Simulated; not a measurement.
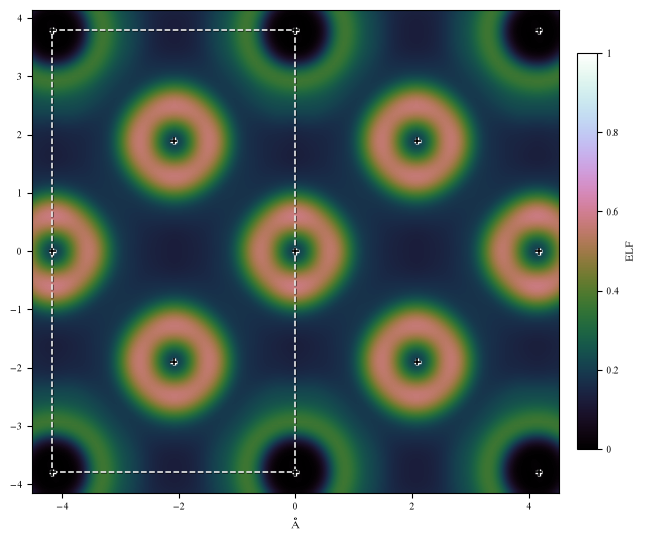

The electron localisation function on a plane through atoms (crosses mark nuclei in the plane).

Theory: DFT r2SCAN, scalar-relativistic, plane waves, PAW.

Candidates:
A. TiB, a = 4.95 Å, b = 4.95 Å, c = 4.95 Å, α = 90.00°, β = 90.00°, γ = 90.00°. Space group F-43m; computed without spin polarisation.
B. TlPd3, a = 4.17 Å, b = 4.17 Å, c = 7.59 Å, α = 90.00°, β = 90.00°, γ = 90.00°. Space group I4/mmm; computed without spin polarisation.

Q: Which system is this?

A: Candidate B: TlPd3 on the (100) plane of the conventional cell, which holds Tl and Pd. Tl–Pd (2.82 Å): the ELF is about 0.20 at the midpoint: no localised pair shows between them. Pd–Pd (2.82 Å): the ELF is about 0.20 at the midpoint (no shared electron pair shows on this line).

Cost: of two timed runs behind this (inputs of 4 atoms), the shorter needed 99 s of wall time and the longer 12 min, on one thread of Arm Neoverse V1 or Arm Neoverse V2. The hosts were shared, and the program was a development build.
